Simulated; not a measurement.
SnO₂: single-point calculation (part 2 of 2)

Continued. System: SnO₂ (slab, 30 atoms in the cell). Method: DFT PBE, scalar-relativistic, plane waves, PAW, no spin polarisation; cutoff 420 eV, 6×5×1 k-mesh, Gaussian smearing of 0.05 eV. The structure derives from an entry of the Crystallography Open Database.

## Output, continued
```
  k-point 0: bands = ["-20.3689", "-20.3278", "-20.3101", "-20.2607", "-20.2225", "-20.2148", "-20.1381", "-20.0082", "-19.8156", "-19.8033", "-19.7440", "-19.7368", "-19.7221", "-19.6657", "-19.6194", "-19.6003", "-19.5956", "-19.5923", "-19.5776", "-19.5699", "-19.5547", "-19.5545", "-19.5357", "-19.5347", "-19.5259", "-19.5251", "-19.5073", "-19.5064", "-19.5062", "-19.4620", "-19.4548", "-19.4471", "-19.4280", "-19.4178", "-19.4166", "-19.4157", "-19.3986", "-19.3980", "-19.3839", "-19.3765",
      "-19.3719", "-19.3715", "-19.3689", "-19.3608", "-19.3565", "-19.3535", "-19.3526", "-19.3483", "-19.3340", "-19.3314", "-17.9510", "-17.7544", "-17.3779", "-16.9217", "-16.5507", "-16.2936", "-16.2250", "-16.1520", "-16.0856", "-16.0760", "-15.7975", "-15.3722", "-15.0859", "-15.0668", "-14.9966", "-14.9208", "-14.8932", "-14.8240", "-13.9965", "-13.9955", "-7.2768", "-7.0896", "-6.7345", "-6.3516", "-6.1539", "-5.8849", "-5.2172", "-4.5146", "-4.5059", "-4.2179",
      "-4.1236", "-4.0173", "-3.6999", "-3.5212", "-3.3783", "-3.3161", "-3.2901", "-3.2224", "-3.1336", "-3.0371", "-2.9476", "-2.8005", "-2.7039", "-2.4761", "-2.3699", "-2.1776", "-2.1546", "-2.0225", "-1.5808", "-1.4619", "-1.3861", "-1.3266", "-1.1265", "-1.0674", "-1.0501", "-1.0419", "-0.9250", "-0.9046", "-0.5376", "-0.5107", "-0.4940", "-0.3816", "-0.3727", "-0.3197", "-0.2670", "-0.2283", "-0.2116", "-0.1988", "-0.1305", "-0.1302",
      "0.0215", "0.1467", "0.2477", "0.2508", "0.3069", "0.4890", "0.6491", "0.6545", "0.9613", "1.0055", "1.2691", "1.5041", "2.9532", "4.4714", "4.7320", "4.7395", "5.7748", "6.4312", "6.5849", "6.5913", "6.8577", "6.9182", "7.1781", "7.2452", "7.4499", "7.4695", "8.0119", "8.0704", "8.1217", "8.3265", "8.3318", "8.5540", "8.7838", "8.9448", "9.3162", "9.3490", "9.3688", "9.6670", "9.8626", "10.3755"]
  k-point 1: bands = ["-20.3317", "-20.3013", "-20.2755", "-20.2262", "-20.2076", "-20.1823", "-20.0932", "-20.0145", "-19.8727", "-19.8493", "-19.7627", "-19.7532", "-19.6956", "-19.6914", "-19.6229", "-19.6211", "-19.6130", "-19.5948", "-19.5914", "-19.5870", "-19.5771", "-19.5699", "-19.5490", "-19.5357", "-19.5354", "-19.5340", "-19.5238", "-19.5190", "-19.5048", "-19.4734", "-19.4591", "-19.4480", "-19.4249", "-19.4181", "-19.4180", "-19.4102", "-19.4013", "-19.3980", "-19.3804", "-19.3798",
      "-19.3759", "-19.3720", "-19.3672", "-19.3635", "-19.3588", "-19.3568", "-19.3551", "-19.3506", "-19.3355", "-19.3335", "-17.8663", "-17.6594", "-17.2681", "-16.7859", "-16.7856", "-16.6298", "-16.4198", "-16.0492", "-16.0191", "-15.6967", "-15.6777", "-15.3160", "-15.0242", "-15.0221", "-14.9995", "-14.9960", "-14.9717", "-14.9001", "-14.1182", "-14.1171", "-7.2409", "-7.0056", "-6.5921", "-6.1267", "-6.1185", "-5.8122", "-5.5254", "-4.6905", "-4.4206", "-4.2733",
      "-3.8943", "-3.8905", "-3.8352", "-3.4976", "-3.2747", "-3.2233", "-3.2207", "-3.1343", "-3.0085", "-2.9462", "-2.9223", "-2.8157", "-2.6529", "-2.4992", "-2.3865", "-2.0616", "-2.0282", "-2.0168", "-1.7081", "-1.5819", "-1.5293", "-1.3366", "-1.2676", "-1.2171", "-1.0261", "-1.0217", "-0.9689", "-0.8659", "-0.8060", "-0.7896", "-0.6857", "-0.5769", "-0.5343", "-0.4902", "-0.3965", "-0.3526", "-0.2914", "-0.2006", "-0.1729", "-0.1070",
      "0.0487", "0.1137", "0.2879", "0.2930", "0.3044", "0.4228", "0.6329", "0.6358", "0.9484", "0.9625", "1.7040", "1.8863", "3.2779", "4.4027", "4.4075", "4.6895", "5.9159", "5.9249", "6.1763", "6.7154", "7.0136", "7.1694", "7.2692", "7.4217", "7.6016", "7.6339", "8.1302", "8.3185", "8.3661", "8.3766", "8.5939", "8.7241", "8.9510", "9.2270", "9.3414", "9.4072", "9.6302", "9.7682", "10.1465", "10.2143"]
  k-point 2: bands = ["-20.2397", "-20.2346", "-20.1958", "-20.1884", "-20.1744", "-20.0917", "-20.0767", "-19.9669", "-19.9601", "-19.9063", "-19.8227", "-19.7994", "-19.7903", "-19.7554", "-19.6992", "-19.6974", "-19.6177", "-19.6103", "-19.5979", "-19.5937", "-19.5812", "-19.5694", "-19.5525", "-19.5382", "-19.5336", "-19.5332", "-19.5320", "-19.5314", "-19.5000", "-19.4920", "-19.4536", "-19.4497", "-19.4186", "-19.4166", "-19.4146", "-19.4079", "-19.3993", "-19.3942", "-19.3873", "-19.3858",
      "-19.3737", "-19.3684", "-19.3683", "-19.3639", "-19.3633", "-19.3630", "-19.3608", "-19.3570", "-19.3377", "-19.3371", "-17.6184", "-17.4046", "-17.2319", "-17.0446", "-17.0005", "-16.6868", "-16.4670", "-16.1554", "-15.6870", "-15.4557", "-15.3720", "-15.3024", "-15.2148", "-15.1127", "-15.1031", "-15.0927", "-14.7671", "-14.7542", "-14.4227", "-14.4175", "-7.0308", "-6.6866", "-6.6089", "-6.1468", "-6.1399", "-5.5123", "-5.4660", "-5.0117", "-4.7051", "-4.0775",
      "-4.0299", "-3.7014", "-3.5929", "-3.4772", "-3.3496", "-3.2480", "-3.1506", "-2.9189", "-2.8855", "-2.7588", "-2.6851", "-2.4414", "-2.3383", "-2.2939", "-2.2143", "-2.1409", "-2.0640", "-2.0020", "-1.8184", "-1.7138", "-1.7066", "-1.5262", "-1.5140", "-1.4726", "-1.3472", "-1.3432", "-1.2071", "-1.0973", "-1.0963", "-1.0163", "-0.9236", "-0.7441", "-0.7314", "-0.6454", "-0.4769", "-0.4181", "-0.3435", "-0.3375", "-0.1493", "-0.1140",
      "-0.0365", "0.0924", "0.3521", "0.3661", "0.3782", "0.3786", "0.6283", "0.6325", "0.7707", "0.7769", "2.6761", "2.7260", "3.6359", "3.6399", "4.0335", "4.9733", "5.1755", "5.7059", "6.2478", "6.5541", "7.3896", "7.5036", "7.5068", "7.7049", "7.8122", "8.1079", "8.1428", "8.3538", "8.6323", "8.8137", "8.9103", "9.0443", "9.1239", "9.3980", "9.5210", "9.5563", "9.6000", "9.9214", "9.9323", "10.3189"]
  k-point 11: bands = ["-20.3124", "-20.3124", "-20.2156", "-20.2156", "-20.1320", "-20.1320", "-20.0704", "-20.0704", "-20.0378", "-20.0378", "-19.7682", "-19.7682", "-19.7081", "-19.7081", "-19.6551", "-19.6551", "-19.6021", "-19.6021", "-19.5898", "-19.5898", "-19.5740", "-19.5740", "-19.5640", "-19.5639", "-19.5307", "-19.5306", "-19.5285", "-19.5285", "-19.4933", "-19.4933", "-19.4526", "-19.4526", "-19.4206", "-19.4206", "-19.4055", "-19.4055", "-19.3922", "-19.3922", "-19.3837", "-19.3837",
      "-19.3712", "-19.3712", "-19.3629", "-19.3629", "-19.3617", "-19.3617", "-19.3546", "-19.3545", "-19.3335", "-19.3335", "-16.8927", "-16.8927", "-16.7461", "-16.7461", "-16.6386", "-16.6386", "-16.5204", "-16.5204", "-16.1670", "-16.1670", "-15.7832", "-15.7832", "-15.3647", "-15.3647", "-15.0165", "-15.0165", "-14.6981", "-14.6981", "-14.4919", "-14.4919", "-6.3178", "-6.3178", "-5.9892", "-5.9892", "-5.6951", "-5.6951", "-5.3225", "-5.3225", "-5.0245", "-5.0245",
      "-4.3837", "-4.3837", "-3.8384", "-3.8384", "-3.2860", "-3.2859", "-3.2216", "-3.2216", "-2.9795", "-2.9795", "-2.8438", "-2.8438", "-2.7152", "-2.7152", "-2.3974", "-2.3974", "-2.0088", "-2.0088", "-1.8544", "-1.8544", "-1.4393", "-1.4393", "-1.2911", "-1.2911", "-0.9102", "-0.9102", "-0.8379", "-0.8379", "-0.6802", "-0.6802", "-0.5082", "-0.5082", "-0.4549", "-0.4549", "-0.3465", "-0.3465", "-0.2364", "-0.2364", "-0.1761", "-0.1761",
      "-0.1383", "-0.1383", "0.3536", "0.3537", "0.4438", "0.4438", "0.6556", "0.6556", "0.7050", "0.7051", "3.5356", "3.5356", "3.8485", "3.8485", "5.0487", "5.0487", "5.4267", "5.4267", "5.9934", "5.9934", "7.3190", "7.3190", "7.6002", "7.6003", "8.1854", "8.1854", "8.4687", "8.4687", "8.6065", "8.6065", "9.0827", "9.0827", "9.2454", "9.2454", "9.7926", "9.7926", "10.0436", "10.0436", "10.2570", "10.2570"]
```

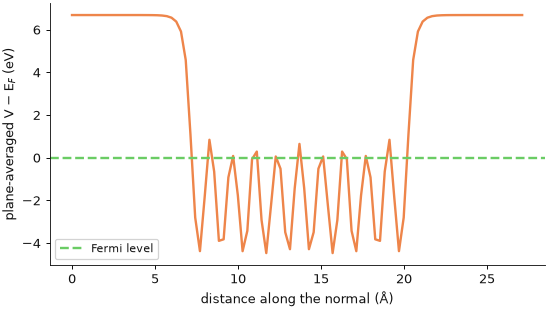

Figure 1. Plane average of the electrostatic potential energy of an electron across the cell, from the Fermi level. The vacuum level lies 6.69 eV above the Fermi level.

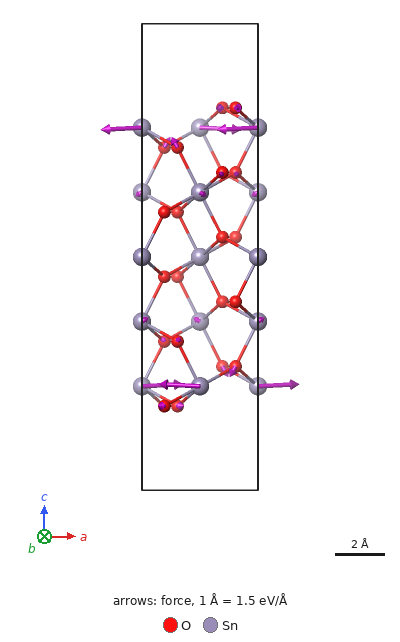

Figure 2. Forces on the atoms as pink arrows (ball-and-stick view of the cell of the calculation, with the vacuum cut short, along the b axis); the smallest are left out. The largest act on Sn3, Sn4, Sn27, Sn28 (2.67 eV/Å). Atoms are counted from 1 in the order of the input and aren't labelled in the picture. The geometry is not a stationary point of this energy.

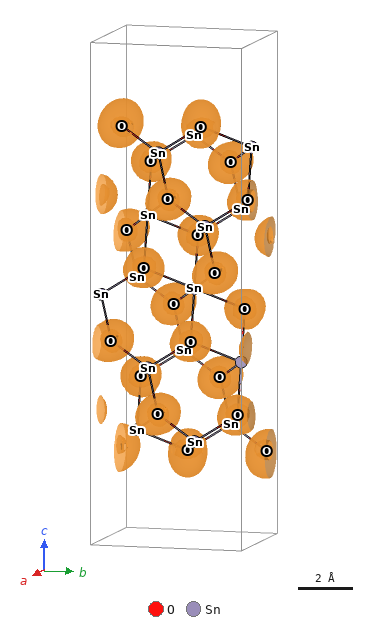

Figure 3. Isosurface of the electron localisation function at 0.75 (orange), seen slightly off an axis. Core shells and regions of very low density are left out. Sticks mark near contacts. Counts are for one cell; the picture repeats the cell along the surface.  Values along some short contacts: Sn–O (2.09 Å): the ELF is about 0.25 at the midpoint. In a PAW calculation such maps are meaningful between the atoms, not at the nuclei.

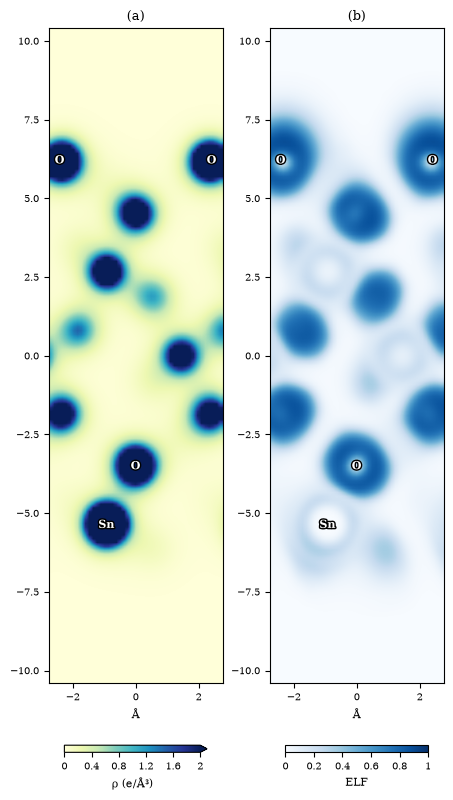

Figure 4. (a) valence charge density (pseudo); (b) electron localisation function on the (010) plane of the calculation cell, a cut from vacuum to vacuum. The plane passes through Sn and O nuclei. Sn–O (2.09 Å): the density is about 0.62 e/Å³ at the midpoint; the ELF is about 0.25 at the midpoint. The density dies away to nearly zero in the vacuum.

## Results in brief

- outcome: converged
- electrons treated: 260
- free energy: −71583.7481 eV
- vacuum level above the Fermi level, top face: 6.69 eV
- vacuum level above the Fermi level, bottom face: 6.69 eV
- Fermi energy: 1.140 eV
- gap on the k-point mesh: 0.26 eV
- vacuum level above the Fermi level (upper face): 6.69 eV
- largest force (length of the vector): 2.668 eV/Å
- hardware: 4 threads of AMD EPYC (Zen 3), 64 GiB of memory available, shared host
- wall time: 1.8 min (CPU time 6.8 min)
- peak memory: 2.9 GiB

## Remarks

The program warns: the exchange-correlation potential is rough where the density is thin.
